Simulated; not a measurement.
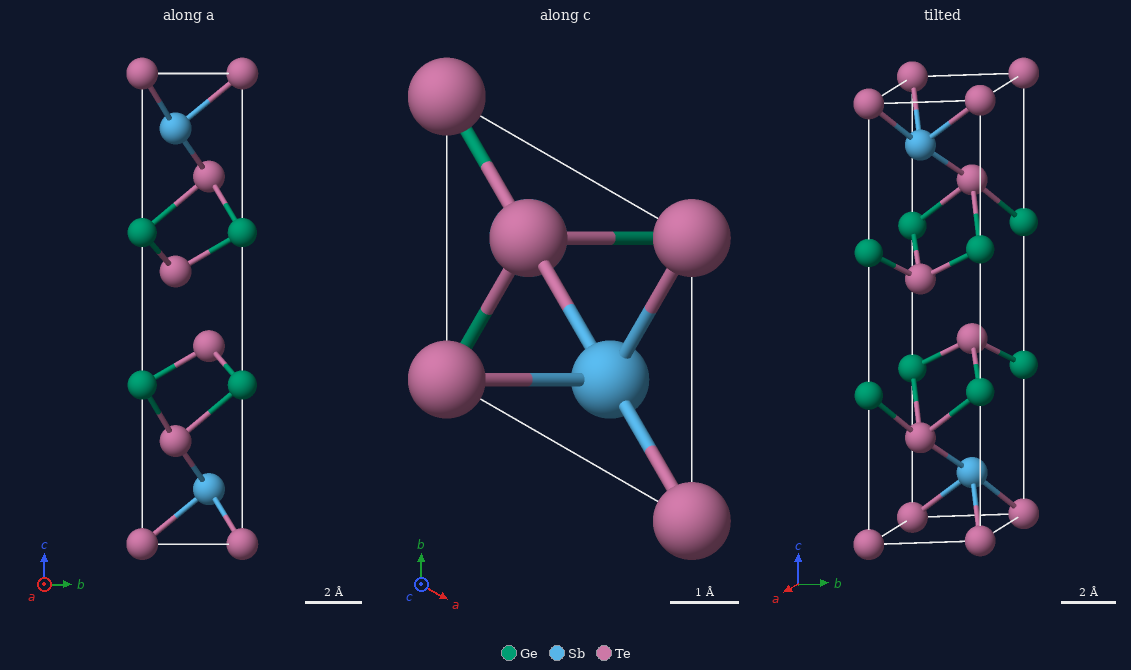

The image is a ball-and-stick drawing of a crystal, viewed along the a axis, along the c axis and slightly off an axis. Thin lines show the conventional unit cell, with boundary atoms drawn in all their periodic places.

Edges and angles: a = 4.202 Å, b = 4.202 Å, c = 17.100 Å, α = 90.00°, β = 90.00°, γ = 120.00°.

### What is the chemical formula?

Ge$_{2}$Sb$_{2}$Te$_{5}$. The cell holds 2 Ge, 2 Sb, 5 Te, counting shared atoms by their share.

### Which of the 230 space groups is it?

P-3m1 (No. 164), with Ge on 2c, Sb on 2d, Te on 1a, Te on 2d and Te on 2d.

### Is the bonded network molecular, chain-like, layered or three-dimensional?

The contacts within bonding distance build Ge2Sb2Te5 layers parallel to (001).

Origin of the cell: a structure listed in the Materials Project. The geometry was optimised with DFT PBEsol, scalar-relativistic, plane waves, PAW.

A run of the PBEsol cell relaxation behind this (9 atoms in its input) took 3.3 min (wall time) on 2 threads of Arm Neoverse V2, with a peak memory of 1 GiB. The host was shared with other jobs. The program was a development build.
